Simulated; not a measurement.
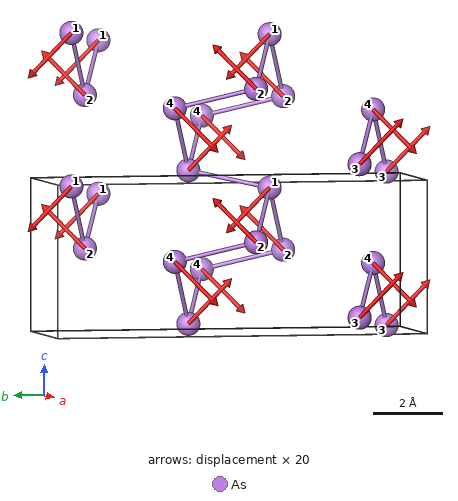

This is a relaxation of a crystal of As (built on the database_64 type). The starting structure is drawn; red arrows show the displacements (the part carried along by the change of the cell is left out), magnified 20 times.

Style: ball-and-stick. Shown: the conventional cell (2 times the calculation's cell), repeated 1 × 1 × 2 with one cell outlined, from a free direction. Lengths and directions refer to the drawn axes.

Case: structure reported for this formula (Cmce, No. 64).

Method: DFT r2SCAN, scalar-relativistic, plane waves, PAW. Set-up: plane-wave cutoff 500 eV; k-point mesh 10 × 10 × 8; occupations gaussian; smearing width 0.01 eV; no spin polarisation; cell and atoms relaxed; force threshold 0.01 eV/Å; at most 80 steps.

### Describe the change and its energy.

The largest moves relative to the cell, 0.093 Å, are those of As1, As2, As3 and As4. As1 goes along [0 1 −2]. The drawn cell changes as follows: a 3.650 → 3.646 Å (−0.1 %), b 11.000 → 11.398 Å (+3.6 %), c 4.470 → 4.746 Å (+6.2 %); the volume changes by +9.9 %. Some distances before and after: As1–As2 2.493 → 2.473 Å. Bond angles that change, for instance: As2–As1–As3 98.5° → 101.0°. The space group stays Cmce (No. 64). Over 5 accepted moves (7 points after the start) the energy falls by 21.5 meV per atom. Largest force component: 0.36 eV/Å at the start, 0.0005 eV/Å at the end. The pressure goes from 1.36 to 0.00 GPa. The line search rejected the trial step at point 1 of the run, counted from 0. The SCF was repeated once at an unchanged geometry on a basis and grid sized afresh for the cell, which shifted the energy by 0.3 meV per atom at most.

The r2SCAN cell relaxation behind this (4 atoms in its input) needed 8.4 min (wall time) on one thread (processor not recorded). The program was a development build.
